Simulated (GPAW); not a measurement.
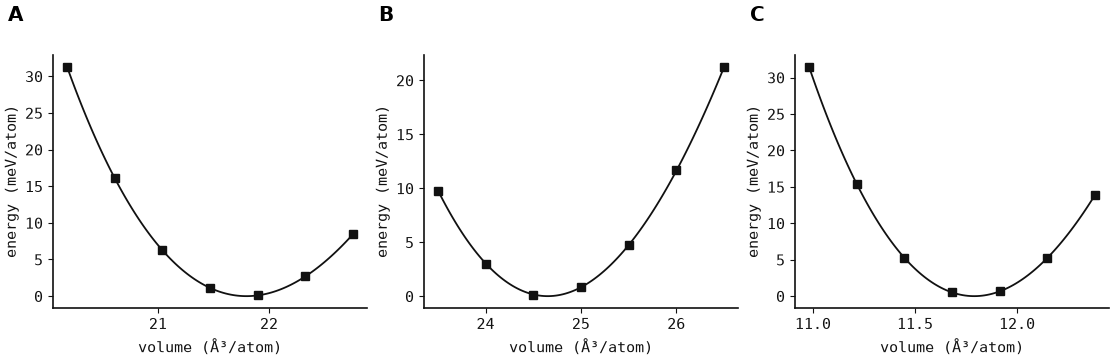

Each panel shows the energy against volume for one of these solids: BP, F-43m (No. 216); Sc, P6_3/mmc (No. 194); SnP, Fm-3m (No. 225).

Calculation (GPAW 26.7.0): PAW DFT in plane waves, on a grid or in atomic orbitals, no spin polarisation; energies at scaled volumes of the given cell, shape and fractions fixed, counted from the fit's minimum, third-order Birch-Murnaghan fit. Level: PBE.

Question: Which panel belongs to which solid?

Answer: A is SnP (energy from 0.12 meV/atom to 31.29 meV/atom, V0 21.8 Å³/atom, B0 70.6 GPa); B is Sc (energy from 0.16 meV/atom to 21.26 meV/atom, V0 24.65 Å³/atom, B0 54.5 GPa); C is BP (energy from 0.51 meV/atom to 31.44 meV/atom, V0 11.79 Å³/atom, B0 162 GPa).

For Sc, limits of the calculation: the atomic fractions, and in a volume scan the shape, are frozen while scaling, which makes layered, chain and framework solids too stiff.

Cost: 3 timed runs behind this (PBE equation of state; inputs of 2 atoms) took 77 s to 3.2 min of wall time each, on one thread of various Arm Neoverse processors. The hosts were shared with other jobs.
